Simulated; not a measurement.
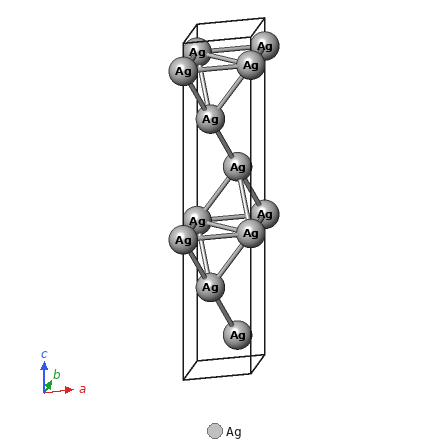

System: Ag, space group Fm-3m (No. 225). The picture shows the cell.

Starting cell:
```yaml
crystal:
  lattice:
    - [2.04310, -2.04310, 0.00000]
    - [2.04310, 0.00000, -2.04310]
    - [8.17240, 8.17240, 8.17240]
  atoms:
    - { symbol: Ag, position: [0.66667, 0.66667, 0.08332] }
    - { symbol: Ag, position: [0.00000, 0.00000, 0.91665] }
    - { symbol: Ag, position: [0.33333, 0.33333, 0.24998] }
    - { symbol: Ag, position: [0.66667, 0.66667, 0.58332] }
    - { symbol: Ag, position: [0.00000, 0.00000, 0.41665] }
    - { symbol: Ag, position: [0.33333, 0.33333, 0.74998] }
```

Computed with an electronic-structure code: rigid opening of a crystal across a plane by lengthening cell vector c along the normal, one cut a cell, unrelaxed, by plane-wave density functional theory with PAW datasets, free energies less that of the undisturbed cell; scalar-relativistic. Level: PBEsol, no spin polarisation.

- wave cutoff: 420 eV
- k mesh: 18×18×4
- occupations: Gaussian
- smearing width: 0.15 eV
- k shift: (0, 0, 0) (mesh steps)
- start: as given
- height of the cut: 0 (fraction of cell vector c)

Predict the separation energy and traction against opening. The opening takes the values −0.30, −0.15, 0.00, 0.25, 0.50, 0.75, 1.00, 1.50, 2.00, 3.00, 4.50, 6.00 Å.

The energy levels off at about 2040 mJ/m², the work of separating the two rigid halves, or 1020 mJ/m² for each new face on average. The energy rises on both sides of the starting structure, which is therefore the lowest of these points. The separation energy is 356.7 mJ/m² at opening −0.30 Å and 2037.7 mJ/m² at 6.00 Å; the lowest computed point is at opening 0.00 Å (0.0 mJ/m²), and no other minimum shows. The traction goes from −32.59 GPa at opening −0.30 Å to 0.00 GPa at 6.00 Å, not monotonically, with a high of 14.38 GPa at 0.50 Å. The greatest sampled traction is 14.4 GPa.

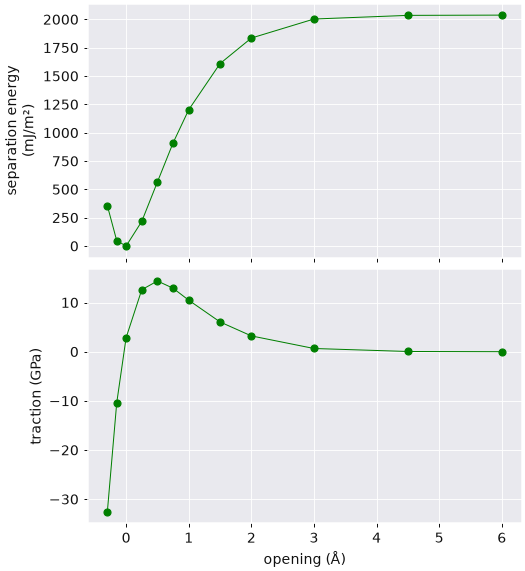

Keep in mind: reference crystal is not relaxed.

Timing: 12 of the runs behind this (PBEsol single point; inputs of 6 atoms) needed 17 to 37 s of wall time each (median 20 s), on 2 threads of Arm Neoverse V2. Launch command: `dft run input.yaml --threads 2 --pin off --max-ram 5120MiB --backend cpu --events-out ev --progress --plain --runs-dir out`. The hosts were shared, and the program was a development build.
